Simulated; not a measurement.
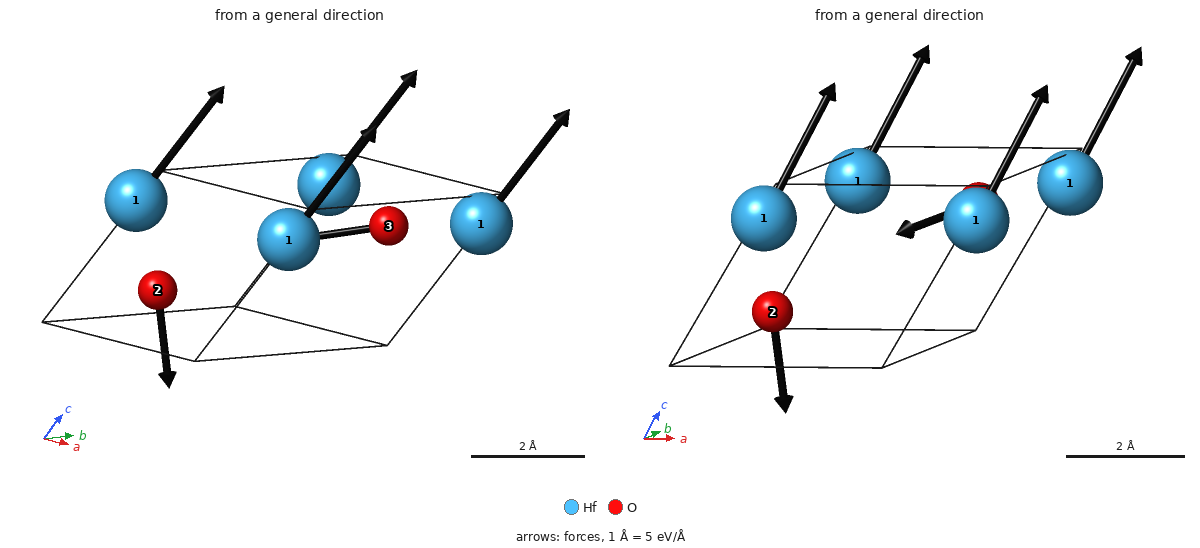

A spheres-only rendering, viewed from two general directions. Atoms at the boundary of the simulation cell (the box) are drawn once for each face, edge or corner they touch. The arrows are the computed forces on the atoms.

System: HfO2. Theory: DFT r2SCAN, scalar-relativistic, plane waves, PAW. Numerical settings: wavefunction cutoff 500 eV, an 8×8×8 sampling of the Brillouin zone, Gaussian smearing of 0.05 eV, no spin polarisation.

> Are the forces small enough to call this converged?

No. The atoms still feel forces of up to about 11 eV/Å, far above a usual threshold of 0.01 to 0.03 eV/Å.

> Where does the largest force act?

Hf1, about 11 eV/Å.

> List the mean force on each species.

Mean magnitudes: about Hf 11 eV/Å, O 7.4 eV/Å.

Origin of the cell: a structure as deposited in the Crystallography Open Database. The cell was then strained or its atoms displaced on purpose. It was run through an electronic-structure code as a DFT input.

The r2SCAN single point behind this (3 atoms in its input) needed 15 s on one thread of Intel Xeon 6975P-C (Granite Rapids), with a peak memory of 0.57 GiB. The host was shared with other jobs. The program was a development build.
